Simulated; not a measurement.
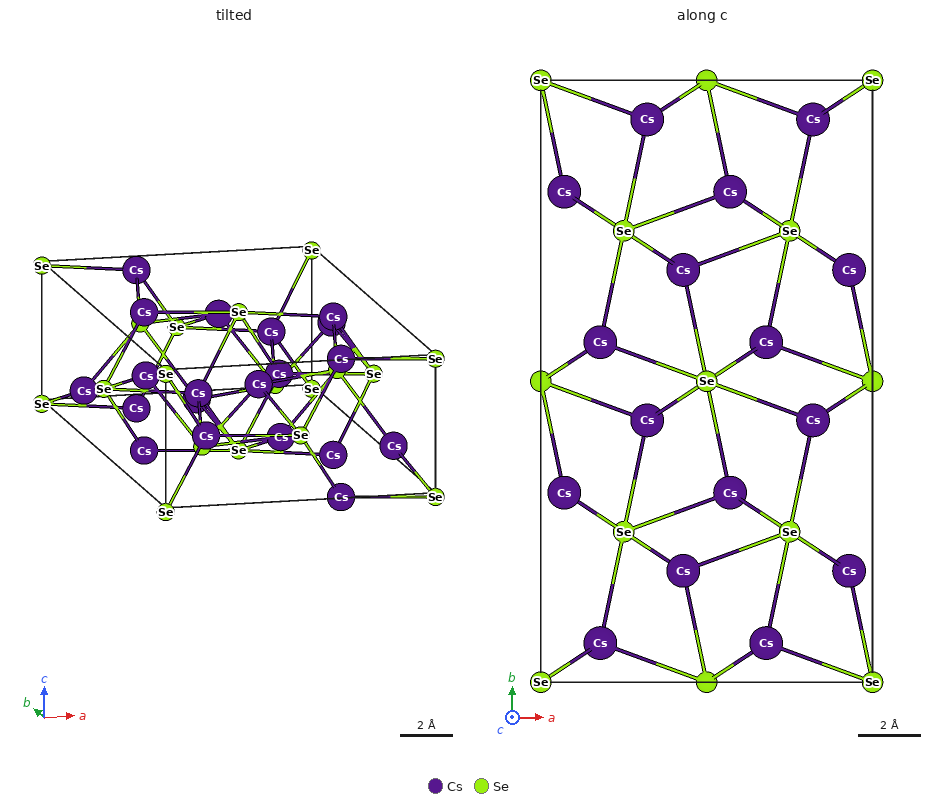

Drawn in the ball-and-stick manner and seen slightly off an axis and along the c axis. The conventional unit cell is drawn as a box. Cell: a = 10.813 Å, b = 19.618 Å, c = 5.508 Å, α = 90.00°, β = 90.00°, γ = 90.00°.

Explain the picture.

- Composition: Cs2Se.
- Space group: Fdd2 (No. 43). Lattice: face-centred orthorhombic.
- Counting shared atoms by their share gives 16 Cs, 8 Se, or 24 atoms.
- About every Se there are eight Cs at about 3.5 to 3.9 Å.
- The bonds build a three-dimensional framework.

The model was built from a structure listed in the Materials Project. The cell was then strained or its atoms displaced on purpose. It went into a calculation with the program.

Cost: the r2SCAN single point behind this needed 29 s of wall time on 4 threads of Intel Xeon Platinum 8259CL (Skylake/Cascade Lake). Shared host; development build.
